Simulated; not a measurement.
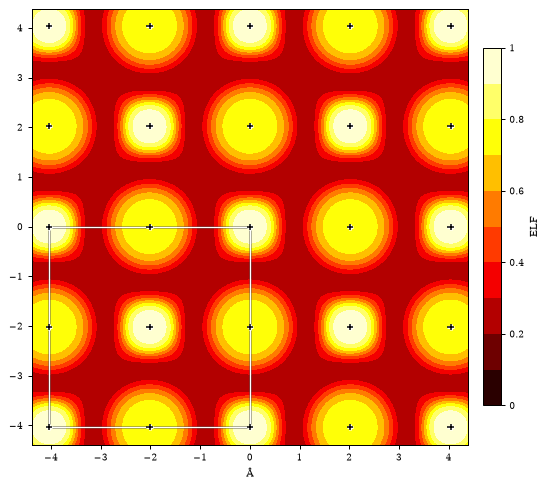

The electron localisation function on a plane through atoms (crosses mark nuclei in the plane).

Computed with DFT PBE, scalar-relativistic, plane waves, PAW.

Candidates:
A. BP, a = 4.55 Å, b = 4.55 Å, c = 4.55 Å, α = 90.00°, β = 90.00°, γ = 90.00°. Space group F-43m; a cell that goes back to a database of computed crystals (as listed there, or changed since), not necessarily the ambient phase.
B. SrBr₂, a = 7.45 Å, b = 7.45 Å, c = 7.45 Å, α = 90.00°, β = 90.00°, γ = 90.00°. Space group Fm-3m.
C. HRh, a = 4.04 Å, b = 4.04 Å, c = 4.04 Å, α = 90.00°, β = 90.00°, γ = 90.00°. Space group Fm-3m; a cell that goes back to a database of computed crystals (as listed there, or changed since), not necessarily the ambient phase; computed without spin polarisation.

Q: Which candidate gave the map?

A: Candidate C: HRh on the (100) plane of the conventional cell, which holds H and Rh. Rh–H (2.02 Å): the ELF climbs to about 0.95 towards the hydrogen.

Timing: 3 timed runs behind this (PBE cell relaxation; inputs of 2 to 3 atoms) needed 1.9 to 17 s of wall time each, on 1 to 4 threads of Arm Neoverse V1 or Intel Xeon 6975P-C (Granite Rapids). The hosts were shared with other jobs. The program was a development build.
